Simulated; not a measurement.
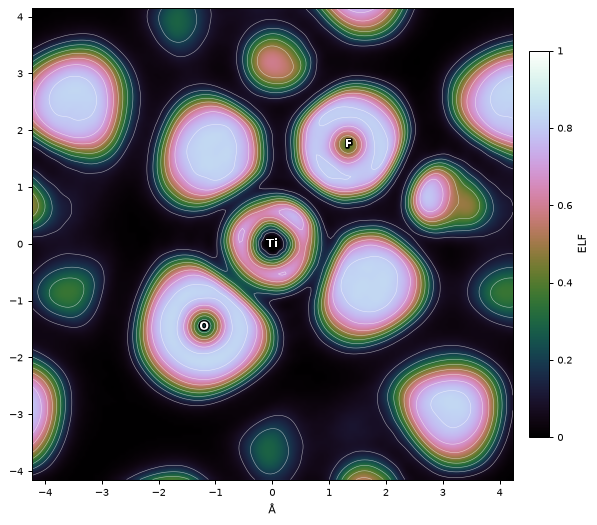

Figure. Ti₁₀O₁₉F (cell with a defect). ELF on the (100) plane of the calculation cell.

Hubbard U of 4 eV on Ti d only; spin-polarised.

These are results of an electronic-structure code, DFT PBE+U, scalar-relativistic, plane waves, PAW, not measurements.

In a PAW calculation such maps are meaningful between the atoms, not at the nuclei.

Describe what can be read from this map.

- The plane passes through Ti, F and O nuclei.
- Atoms just off the plane (Ti, 0.6 Å away and O, 0.6 Å away) can leave unmarked features too.
- Ti–O (1.89 Å): the ELF peaks at about 0.80 in the valence shell of O, 0.6 Å from its nucleus, and is about 0.30 at the midpoint; no shared electron pair shows on this line.
- The features right at Ti lie inside the PAW spheres, where the map follows smoothed inner orbitals and isn't to be read closely.

Metal or insulator at this level of theory?

It is gapped, with a Kohn–Sham gap of 1.1 eV at the computed k-points (the band edges may lie off the mesh, which would make the gap smaller).

Cost: the PBE+U relaxation behind this (30 atoms in its input) took 10 min of wall time on 4 threads of Intel Xeon Platinum 8259CL (Skylake/Cascade Lake), with a peak memory of 1.7 GiB. The host was shared, so the time is rough. The program was a development build.
